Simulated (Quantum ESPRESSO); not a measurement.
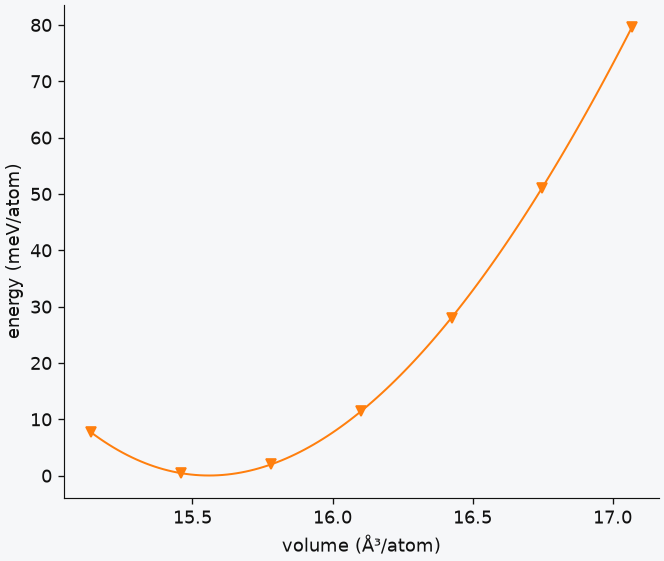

The figure shows the energy against volume.

Method: plane-wave DFT, no spin polarisation; energies at scaled volumes of the given cell, shape and fractions fixed, counted from the fit's minimum, third-order Birch-Murnaghan fit (Quantum ESPRESSO 7.5). Level: PBEsol.

### For which of these solids was it computed?
A. TiSi, Cmmm (No. 65)
B. In, Im-3m (No. 229)
C. NbP, I4_1md (No. 109)

C, NbP: energy from 0.42 meV/atom to 79.62 meV/atom, V0 15.56 Å³/atom, B0 205 GPa. The others give: TiSi, energy from 0.60 meV/atom to 49.35 meV/atom, V0 14.18 Å³/atom, B0 147 GPa; In, energy from 0.15 meV/atom to 26.25 meV/atom, V0 25.8 Å³/atom, B0 41.7 GPa.

For NbP, limits of the calculation: the atomic fractions, and in a volume scan the shape, are frozen while scaling, which makes layered, chain and framework solids too stiff.

For TiSi, limits of the calculation: the atomic fractions, and in a volume scan the shape, are frozen while scaling, which makes layered, chain and framework solids too stiff.

Cost: 3 timed runs behind this (PBEsol equation of state) needed 69 s to 10 min of wall time each, on 2 MPI ranks of various AMD EPYC, Arm Neoverse and Intel Xeon processors. Launch command: `OMP_NUM_THREADS=1 mpirun -n 2 pw.x -nk 2 -in pw.in > pw.out`. The hosts were shared with other jobs.
